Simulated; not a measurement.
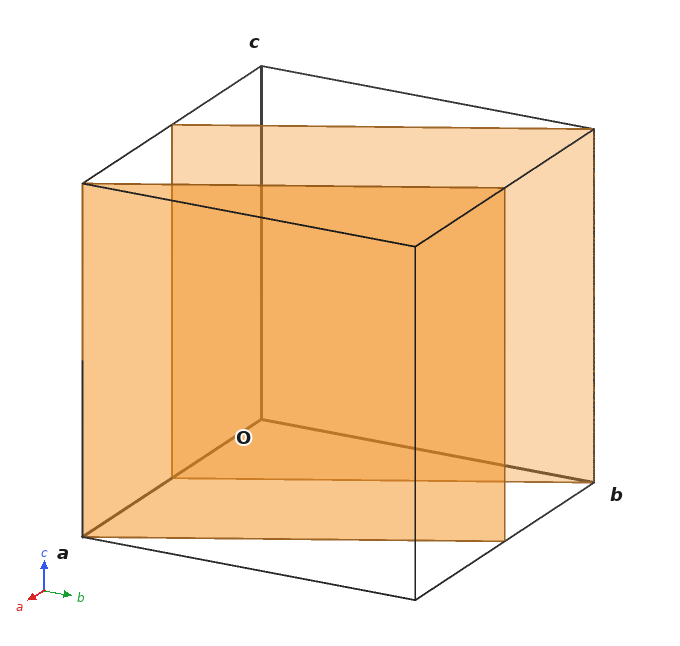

Crystal: ZnO, a calculation's input that goes back to an entry of the Crystallography Open Database (an earlier step may have relaxed or displaced it). Every member of one family of equally spaced planes, hx + ky + lz = a whole number, that cuts the unit cell is shaded (one member passes through the origin O, touching the cell only at an edge or corner). Geometry calculated from the standardised cell; symmetry tolerance 0.002 Å.

a = 4.629 Å, b = 4.629 Å, c = 4.629 Å, α = 90.00°, β = 90.00°, γ = 90.00°.

**What are the Miller indices?**

(2 1 0); the opposite sign names the same planes. The member next to the origin meets the axes a at 1/2, b at 1, c never.

**What is the spacing?**

d = 2.070 Å.

**The space group is F-43m (No. 216). How many reflections hkl are equivalent to this one (itself included), and does it occur?**

24 reflections are equivalent in the Laue class m-3m. The reflection is systematically absent, by the centring.

Run time: the PBE single point behind this (16 atoms in its input) took 2.4 s on 4 threads (processor not recorded). Launch command: `dft run input.yaml --threads 4 --pin off --max-ram 5120MiB --backend cpu --events-out ev --progress --plain --runs-dir out`. The program was a development build.
